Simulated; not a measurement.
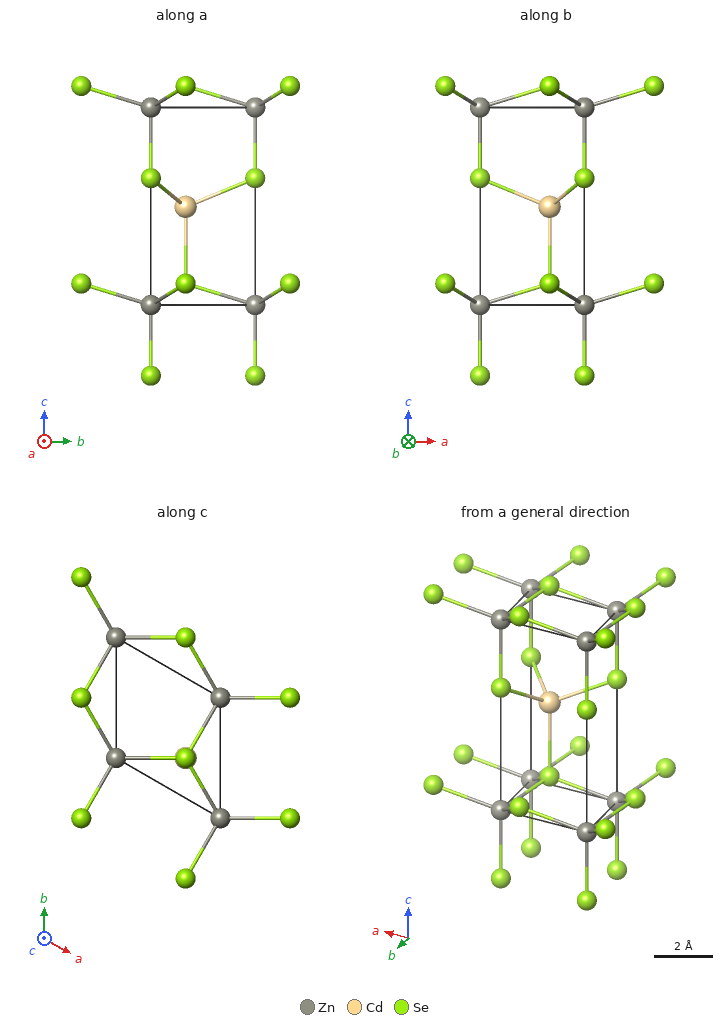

The crystal in a ball-and-stick representation, seen along the a axis, along the b axis, along the c axis and from a general direction. The parallelepiped is the conventional unit cell. Some atoms of the next cells are drawn as well.

Bonds are drawn for Cd–Se up to 3.36 Å, Se–Zn up to 3.15 Å (cut-off distances).

The composition is ZnCdSe2.

> Describe the environment of the Zn atoms.

Each Zn has four Se in a tetrahedral arrangement at about 2.5 to 2.6 Å.

> Describe the environment of the Cd atoms.

Each Cd has four Se in a tetrahedral arrangement at about 2.6 to 2.7 Å.

> Describe the bonded network.

The bonds build a three-dimensional framework.

The structure comes from a structure listed in the Materials Project. Earlier steps of the study may have refined or changed the cell and positions. A calculation with the program used it as input.

At this level of theory the cell isn't at rest (stretched, at -5 GPa), so its distances can differ from those at equilibrium, the more so the softer the solid.

Time and hardware: the LDA single point behind this (4 atoms in its input) took 23 s on one thread (processor not recorded). The program was a development build.
